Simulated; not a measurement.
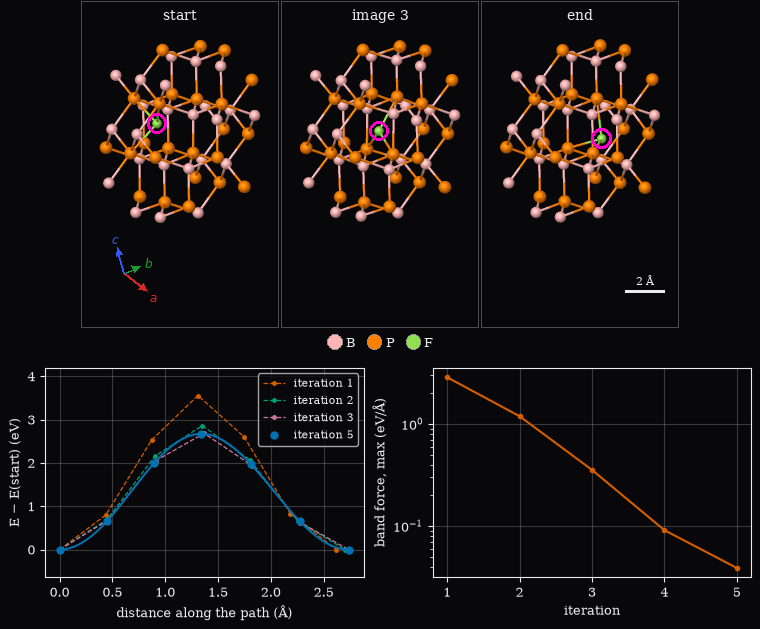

NEB run on a defect cell of composition B₁₆P₁₆F (cell charge −1) (33 atoms in the cell). Images are numbered from 0 (start) to 6 (end). The plot follows the band through its iterations. Style: ball-and-stick. Shown: the atoms within 4.9 Å of the middle of the path, slightly off an axis. The moving atom is ringed, with any periodic copies. Bonds to atoms that aren't drawn are left out.

Level of theory: DFT PBE, scalar-relativistic, plane waves, PAW. Run with plane-wave cutoff 420 eV; k-point mesh 2 × 2 × 2; Gaussian smearing 0.02 eV; 5 movable images; climbing image.

Judge this run.

The run is converged, with reservations. The band converged in 5 iterations. The largest component of the band force went from 2.9 to 0.039 eV/Å. The climbing image converged on the top of the path. Its curvatures weren't checked. The first iteration put the highest image at 3.56 eV. The two ends have the same energy, and the highest point, image 3, lies 2.68 eV above the start.

Limits of the set-up: the periodic images lie only 7.7 Å apart, so the values are limited by the cell's size; the cell is charged, on a uniform background, and energies carry no finite-size correction.

The run took 100 s on 4 threads of Intel(R) Xeon(R) CPU @ 2.80GHz (Skylake/Cascade Lake), with other jobs on the host, peak memory 1.6 GiB.
